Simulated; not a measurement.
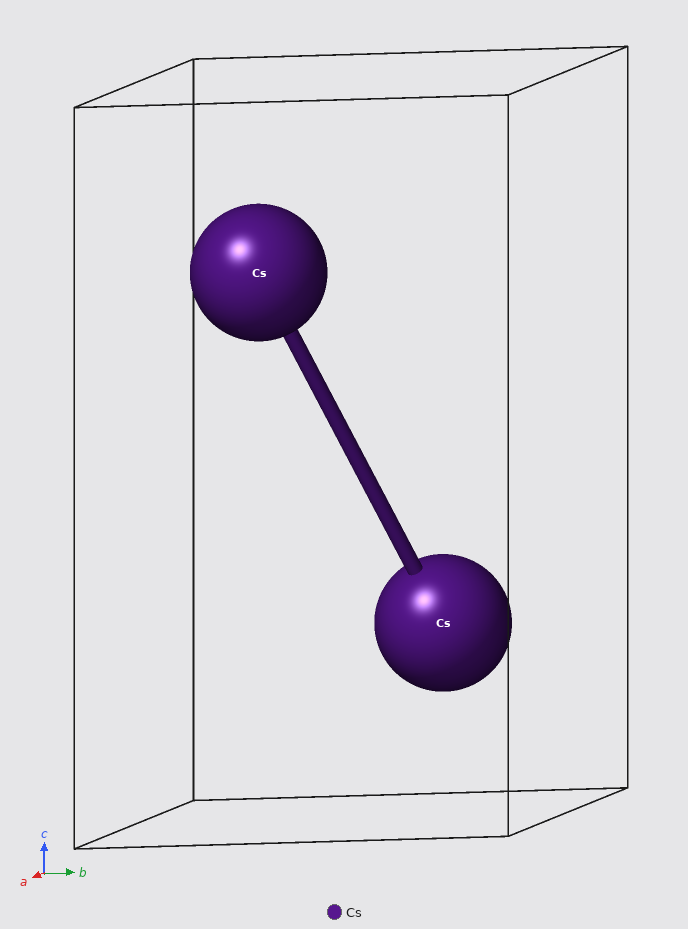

Ball-and-stick representation of a periodic structure, projected slightly off an axis. Thin lines show the conventional unit cell, with boundary atoms drawn in all their periodic places.

Lattice: a = 5.57 Å, b = 5.57 Å, c = 9.26 Å, α = 90.00°, β = 90.00°, γ = 120.00°.

Counted as bonded: Cs–Cs up to 5.95 Å (cut-off distances).

How many atoms belong to the cell?

2 (caesium), counting shared atoms by their share.

State the space group and its number.

P6_3/mmc (No. 194), with Cs on 2c.

Which known structure type is this?

Hexagonal close-packed (Mg type).

In how many dimensions do the bonds extend?

The bonds build a three-dimensional framework.

The model was built from a structure listed in the Materials Project. Earlier steps of the study may have refined or changed the cell and positions. It was the input of a calculation with the program.

The PBEsol single point behind this (2 atoms in its input) took 2.6 s (wall time) on one thread (processor not recorded). The program was a development build.
